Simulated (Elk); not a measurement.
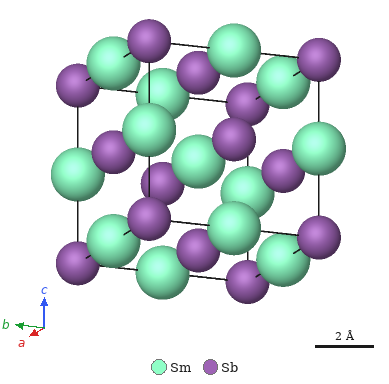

A spheres-only rendering, viewed from a general direction. The wireframe shows the conventional unit cell.

Q: What is the chemical formula?

A: SmSb. The cell holds 4 Sm, 4 Sb, counting shared atoms by their share.

Q: To which lattice type does it belong?

A: Face-centred cubic.

Q: Identify the space group.

A: Fm-3m (No. 225), with Sm on 4b and Sb on 4a.

Q: Give the prototype.

A: Rock salt (NaCl type).

Starting structure: a structure listed in the Materials Project. The cell was then strained or its atoms displaced on purpose. Elk was used for an electronic-structure calculation on it.

Run time: the Elk run behind this (2 atoms in its input) took 3.1 min on one thread of Arm Neoverse N1. Command: `OMP_NUM_THREADS=1 elk`. The host was shared with other jobs.
